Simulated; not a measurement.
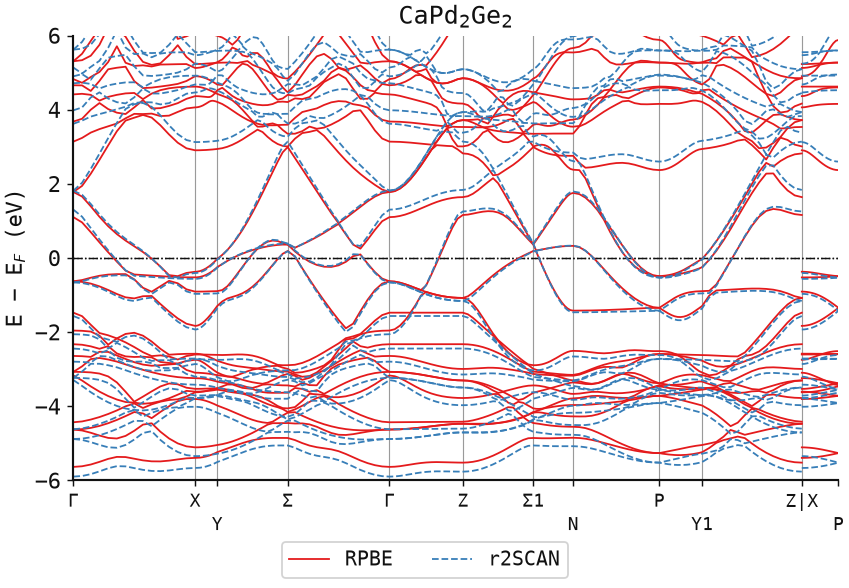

Band structures of CaPd₂Ge₂, space group I4/mmm (No. 139), 5 atoms in the primitive cell (a = 4.309 Å, c = 10.112 Å (tetragonal axes)), by two methods on the same cell. Each is counted from its own Fermi level.

What changes from one method to the other?

Answer. Both give a metal. Levels within 1 eV of the Fermi level in either run differ by 0.04 eV on average and by 0.16 eV at most (between Σ and Γ). Filled levels 1 to 5 eV under it lie 0.16 eV deeper on average in r2SCAN than in RPBE.

Settings. RPBE: built-in PAW, no spin polarisation, no spin-orbit coupling, 9×9×9 k mesh, 420 eV cutoff, Fermi-Dirac smearing of 0.05 eV. r2SCAN: built-in PAW, no spin polarisation, no spin-orbit coupling, 9×9×9 k mesh, 500 eV cutoff, Fermi-Dirac smearing of 0.05 eV.

In reduced coordinates of the cell that was run, X is (0.5, −0.5, 0), Y is (0.5, −0.5, 0.091), Σ is (0.295, −0.295, 0.295), Z is (0.5, 0.5, −0.5), Σ1 is (0.705, 0.295, −0.295), N is (0.5, 0, 0), P is (0.75, −0.25, −0.25) and Y1 is (0.909, 0.091, −0.5). Bands are joined in order of energy. The cell is at 5 GPa in RPBE and −0 GPa in r2SCAN. The PAW data sets were made with another functional. The cell is a database's computed one.

Wall times with 5 atoms in the input: RPBE band structure, 9.7 s on 2 threads of Intel Xeon 6975P-C (Granite Rapids); r2SCAN band structure, 31 s on 2 threads of Intel Xeon Platinum 8259CL (Skylake/Cascade Lake). The times give a sense of scale, and aren't a controlled comparison. The hosts were shared, so the times are rough. The program was a development build.
